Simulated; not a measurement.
# What a change does: single-point calculation on Ti

System: Ti (I4/mmm, 1 atom in the cell).
Method of the first run: DFT, LDA, dispersion d3bj, plane waves, PAW, no spin polarisation.

The structure derives from an entry of the Crystallography Open Database. Text and figures count atoms from 1; the logs count them from 0 in places.

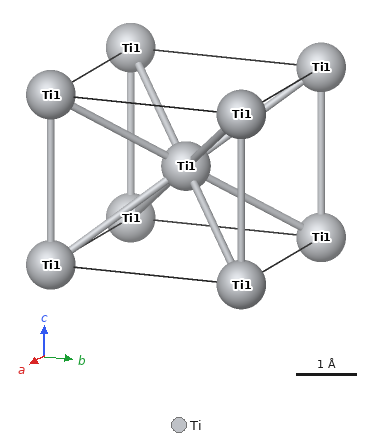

**Figure 1.** The input geometry (ball-and-stick view of the cell 2 times as large as that of the calculation, set on its symmetry axes, seen slightly off an axis; atoms are numbered from 1 in the order of the input). An atom can appear more than once, as a periodic image.

Input, the first run:
```yaml
crystal:
  lattice:
    - [-1.732349862, 1.732349862, 1.4724973827]
    - [1.732349862, -1.732349862, 1.4724973827]
    - [1.732349862, 1.732349862, -1.4724973827]
  atoms:
    - { symbol: Ti, position: [0.0, 0.0, 0.0] }
basis:
  ecutwfc: 420
kpoints:
  mp_grid: { grid: [22, 22, 22] }
hamiltonian:
  xc: lda
  dispersion: d3bj
scf:
  occupations: { method: gaussian, width: 0.15 }
  convergence: { dr2_threshold: 1.0e-08 }
output:
  forces: true
  eigenvalues: true
  stress: true
```

Launched with:
```bash
dft run input.yaml --threads 1 --pin off --max-ram 1228MiB --backend cpu --events-out ev --progress --plain --runs-dir out
```

Hardware: 1 thread of Intel Xeon (Granite Rapids), 144 GiB of memory available, shared host.

Output, shortened to warnings, some set-up lines, iterations and results (the first run):
```
Warning: the engine holds no damping parameters fitted to this dispersion correction and functional, so the run takes those fitted to pbe (hamiltonian.dispersion, under Limitations)
Warning: output.stress: scf.convergence.dr2_threshold = 1e-8 eV is looser than the 1e-10 eV advised for a printed stress (1e-10 eV for each atom of the cell: 1). What an SCF threshold leaves in a stress goes as its square root, and in the free energy as the threshold itself, and one threshold admits the most on a small cell: of the crystals measured, under no hybrid functional and no lock of the …
Basis set: ecut = 420 eV, 349 PW (Γ)
Symmetry: 16 space group operations
k-points: 834 of 10648
Initial density: superposition of atomic densities (neutral atoms: chi_scale 0, normalization atom), corrected by the library's trained network
[...]
SCF iter   1: F=—  HF=-2450.764855 eV  |F-HF|=—  |Δ(HF+E_count)|=         —  Δρ=5.66e-3  dr2=3.93e-3  ethr=1.77e-3  ⟨swp⟩=4.6  Hψ=44733  notcnv=0
SCF iter   2: F=—  HF=-2450.764077 eV  |F-HF|=—  |Δ(HF+E_count)|=   7.78e-4  Δρ=2.88e-3  dr2=6.93e-4  ethr=3.28e-5  ⟨swp⟩=1.0  Hψ=15012  notcnv=0
SCF iter   3: F=—  HF=-2450.764077 eV  |F-HF|=—  |Δ(HF+E_count)|=   1.89e-7  Δρ=1.02e-3  dr2=1.97e-4  ethr=5.77e-6  ⟨swp⟩=2.2  Hψ=12537  notcnv=0
SCF iter   4: F=—  HF=-2450.764015 eV  |F-HF|=—  |Δ(HF+E_count)|=   6.16e-5  Δρ=1.31e-4  dr2=1.11e-6  ethr=1.64e-6  ⟨swp⟩=2.9  Hψ=13585  notcnv=0
SCF iter   5: F=—  HF=-2450.764016 eV  |F-HF|=—  |Δ(HF+E_count)|=   1.34e-7  Δρ=2.12e-5  dr2=6.46e-8  ethr=9.27e-9  ⟨swp⟩=1.1  Hψ=8536  notcnv=0
SCF iter   6: F=-2450.764016 eV  HF=-2450.764016 eV  |F-HF|=5.00e-12  |Δ(HF+E_count)|=   1.54e-8  Δρ=8.57e-7  dr2=4.50e-11  ethr=8.33e-11  ⟨swp⟩=4.1  Hψ=24190  notcnv=0
SCF 1 converged in 6 iterations: F = -2450.764016 eV  dr2 = 4.50e-11
SCF converged after 6 iterations
Free energy (F): -2450.764016 eV
Harris-Foulkes:  -2450.764016 eV  (|F-HF|=5.00e-12)
Internal energy: -2450.740694 eV  (E = F + TS)
E sigma→0 (E₀):  -2450.752355 eV
Entropy (-TS):   -0.023321 eV (-23.321 meV/atom)
Fermi energy:    12.590542 eV
--- Per-component energies (eV) ---
  E_band       = -161.166335
  E_kinetic    = 271.984306
  E_local      = -829.407642  (includes V_loc(G=0)·N_el)
  E_nonlocal   = 12.397752
  E_hartree    = 338.408128
  E_xc         = -96.257247
  E_vxc        = -121.112494  (∫ρ·V_xc dr)
  E_paw        = -999.091385  (= ΣΔE_a)
  E_vpaw       = -171.844577  (= ΣTr[D̂ρ^β])
  E_aug_tail   = 0.000099  (compensation charges beyond the density's cutoff)
  E_ewald      = -1148.509952
  E_disp       = -0.590704  (pairwise vdW)
  E_core_change = 0.325950  (= ΣΔE_core)
  E_smearing   = -0.023321  (= −TS)
  E_closure    = -0.000000  (closes the sum)
  Σ components = -2450.764016   (vs F -2450.764016, Δ=0.00e0)
--- Forces (eV/Å), atoms counted from 1 ---
  atom   1  Ti    -0.00000000    -0.00000000     0.00000000
  max |Σ_I F_I| component: 3.70e-32 eV/Å
--- Stress (GPa, compression-positive) ---
      -16.405718       0.000000       0.000000
        0.000000     -16.405718       0.000000
       -0.000000      -0.000000     -16.199844
  P = ⅓ Tr σ = -16.3371 GPa (-163.371 kbar)
```

For the second run the input was changed thus:
```diff
-  dispersion: d3bj
-  convergence: { dr2_threshold: 1.0e-08 }
```

How does the second run compare with the first run?

The total energies belong to different models, so their difference says nothing on which is more stable or more accurate. The pressure goes from −16.34 to −10.76 GPa. The dispersion correction adds attraction between all atoms, which pulls the cell inwards and lowers the pressure. The number of SCF iterations is the same.

Output, shortened to warnings, some set-up lines, iterations and results (the second run):
```
Basis set: ecut = 420 eV, 349 PW (Γ)
Symmetry: 16 space group operations
k-points: 834 of 10648
Initial density: superposition of atomic densities (neutral atoms: chi_scale 0, normalization atom), corrected by the library's trained network
[...]
SCF iter   1: F=—  HF=-2450.174151 eV  |F-HF|=—  |Δ(HF+E_count)|=         —  Δρ=5.66e-3  dr2=3.93e-3  ethr=1.77e-3  ⟨swp⟩=4.6  Hψ=44733  notcnv=0
SCF iter   2: F=—  HF=-2450.173373 eV  |F-HF|=—  |Δ(HF+E_count)|=   7.78e-4  Δρ=2.88e-3  dr2=6.93e-4  ethr=3.28e-5  ⟨swp⟩=1.0  Hψ=15012  notcnv=0
SCF iter   3: F=—  HF=-2450.173373 eV  |F-HF|=—  |Δ(HF+E_count)|=   1.89e-7  Δρ=1.02e-3  dr2=1.97e-4  ethr=5.77e-6  ⟨swp⟩=2.2  Hψ=12537  notcnv=0
SCF iter   4: F=—  HF=-2450.173311 eV  |F-HF|=—  |Δ(HF+E_count)|=   6.16e-5  Δρ=1.31e-4  dr2=1.11e-6  ethr=1.64e-6  ⟨swp⟩=2.9  Hψ=13585  notcnv=0
SCF iter   5: F=—  HF=-2450.173311 eV  |F-HF|=—  |Δ(HF+E_count)|=   1.34e-7  Δρ=2.12e-5  dr2=6.46e-8  ethr=9.27e-9  ⟨swp⟩=1.1  Hψ=8536  notcnv=0
SCF iter   6: F=-2450.173311 eV  HF=-2450.173311 eV  |F-HF|=6.37e-12  |Δ(HF+E_count)|=   1.54e-8  Δρ=8.55e-7  dr2=4.47e-11  ethr=5.38e-10  ⟨swp⟩=2.0  Hψ=26496  notcnv=0
SCF 1 converged in 6 iterations: F = -2450.173311 eV  dr2 = 4.47e-11
SCF converged after 6 iterations
Free energy (F): -2450.173311 eV
Harris-Foulkes:  -2450.173311 eV  (|F-HF|=6.37e-12)
Internal energy: -2450.149990 eV  (E = F + TS)
E sigma→0 (E₀):  -2450.161651 eV
Entropy (-TS):   -0.023321 eV (-23.321 meV/atom)
Fermi energy:    12.590542 eV
--- Per-component energies (eV) ---
  E_band       = -161.166335
  E_kinetic    = 271.984305
  E_local      = -829.407637  (includes V_loc(G=0)·N_el)
  E_nonlocal   = 12.397752
  E_hartree    = 338.408124
  E_xc         = -96.257247
  E_vxc        = -121.112494  (∫ρ·V_xc dr)
  E_paw        = -999.091384  (= ΣΔE_a)
  E_vpaw       = -171.844576  (= ΣTr[D̂ρ^β])
  E_aug_tail   = 0.000099  (compensation charges beyond the density's cutoff)
  E_ewald      = -1148.509952
  E_core_change = 0.325950  (= ΣΔE_core)
  E_smearing   = -0.023321  (= −TS)
  E_closure    = 0.000000  (closes the sum)
  Σ components = -2450.173311   (vs F -2450.173311, Δ=0.00e0)
--- Forces (eV/Å), atoms counted from 1 ---
  atom   1  Ti    -0.00000000     0.00000000     0.00000000
  max |Σ_I F_I| component: 5.55e-32 eV/Å
--- Stress (GPa, compression-positive) ---
      -10.859092       0.000000      -0.000000
        0.000000     -10.859092      -0.000000
        0.000000      -0.000000     -10.551032
  P = ⅓ Tr σ = -10.7564 GPa (-107.564 kbar)
```

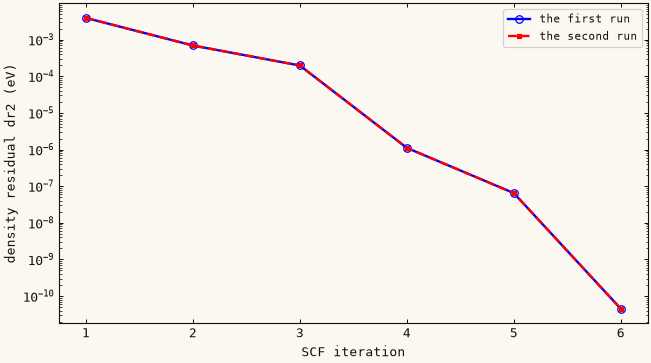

**Figure 2.** Convergence of the two runs: density residual dr2 against the SCF iteration. The first run takes 6 iterations in all, and the second run takes 6.

The two runs side by side:

```csv
quantity,the first run,the second run
outcome,converged,converged
free energy per atom (eV),−2450.7640,−2450.1733
"energy per atom, smearing taken to zero (eV)",−2450.7524,−2450.1617
gap on the mesh (eV),0.00,0.00
pressure (GPa),−16.34,−10.76
largest force (eV/Å),0.000,0.000
SCF iterations,6,6
irreducible k-points,834,834
plane waves at Γ,349,349
wall time (shared host),4.4 s,5.6 s
```

For the first run: Warnings: the SCF threshold is looser than advised for the printed stress; the dispersion correction has no parameters fitted for this combination and takes those fitted for PBE. The cell is under a tension of 16.3 GPa at this level, so it is not at its equilibrium volume. For the second run: The cell is under a tension of 10.8 GPa at this level, so it is not at its equilibrium volume.
